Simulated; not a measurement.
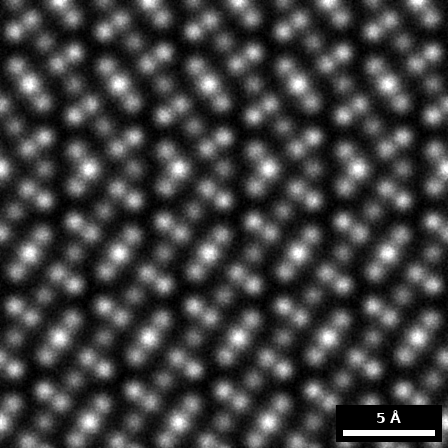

Integrated-DPC-like image of Al$_{2}$ZnO$_{4}$ (Fd-3m, No. 227) along [110]. Simulated as the projected potential of neutral atoms (B = 0.5 Å²) blurred by a 0.61 Å probe, the thin-sample limit of integrated differential phase contrast. Shot noise was added.

One planar defect was built into the perfect crystal by geometry alone, without relaxation. Host structure: the geometry relaxed with DFT, PAW plane waves, r2scan.

Q: Where does the periodic pattern break, and how?

A twin boundary runs horizontally about 9 Å below the top edge. The part above it is the mirror image of the part below, so slanted rows of columns change direction there; the row on the boundary belongs to both.

The run behind this (14 atoms in its input) took 89 s (wall time) on 2 threads of Arm Neoverse V2, with a peak memory of 0.9 GiB. The host was shared, so the time is rough. The program was a development build.
